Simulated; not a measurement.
System: AlP, space group P6_3mc (No. 186).

Input file:
```
crystal:
  lattice:
    - [3.8436361923, 0.0, 0.0]
    - [-1.9218180962, 3.3286865854, 0.0]
    - [0.0, 0.0, 6.3116119455]
  atoms:
    - { symbol: Al, position: [0.3333333333, 0.6666666667, 0.0001367797] }
    - { symbol: Al, position: [0.6666666667, 0.3333333333, 0.5001367797] }
    - { symbol: P, position: [0.3333333333, 0.6666666667, 0.3748632203] }
    - { symbol: P, position: [0.6666666667, 0.3333333333, 0.8748632203] }
basis:
  ecutwfc: 420
kpoints:
  mp_grid: { grid: [12, 12, 4] }
hamiltonian:
  xc: pbe
scf:
  occupations: { method: fixed }
output:
  eigenvalues: true
phonons:
  method: dfpt
  dielectric: true
  rigid_motions: translations
  eigenvectors: true
```

Launched with:
```bash
dft run input.yaml --threads 1 --pin off --max-ram 3072MiB --backend cpu --events-out ev --progress --plain --runs-dir out
```

Computed with an electronic-structure code: infrared-active and silent optical phonons at the zone centre of an insulator with atoms at rest in the given cell, intensity summed over the level, zero macroscopic field, imaginary frequencies are negative; PAW. Level: PBE, no spin polarisation.

| setting | value |
| --- | --- |
| wave cutoff | 420 eV |
| k mesh | 12×12×4 |
| occupations | fixed |
| pressure | 3 GPa |

Predict the infrared spectrum of the zone-centre phonons.

The strongest infrared line is at 443.1 cm⁻¹, followed by 437.5 (58 % of it).

```json
{"frequency (cm⁻¹)": "99.3", "degeneracy": "2", "infrared ((D/Å)²/amu)": "0"}
{"frequency (cm⁻¹)": "337.5", "degeneracy": "1", "infrared ((D/Å)²/amu)": "0"}
{"frequency (cm⁻¹)": "406.3", "degeneracy": "1", "infrared ((D/Å)²/amu)": "0"}
{"frequency (cm⁻¹)": "429.7", "degeneracy": "2", "infrared ((D/Å)²/amu)": "0"}
{"frequency (cm⁻¹)": "437.5", "degeneracy": "1", "infrared ((D/Å)²/amu)": "17.5"}
{"frequency (cm⁻¹)": "443.1", "degeneracy": "2", "infrared ((D/Å)²/amu)": "30.1"}
```

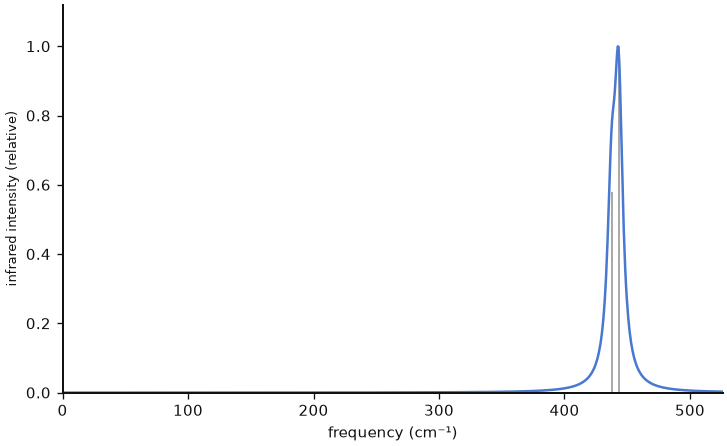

Lines are broadened by Lorentzians of 8 cm⁻¹ full width; the spectrum is scaled to its strongest line. These are zero-field (TO) frequencies; inactive modes don't show.

Caveats: response not fully shown to be converged on the k mesh.

Timing: the PBE phonon run behind this took 2.9 min of wall time on one thread of Arm Neoverse V1, with a peak memory of 0.91 GiB. The host was shared, and the program was a development build.
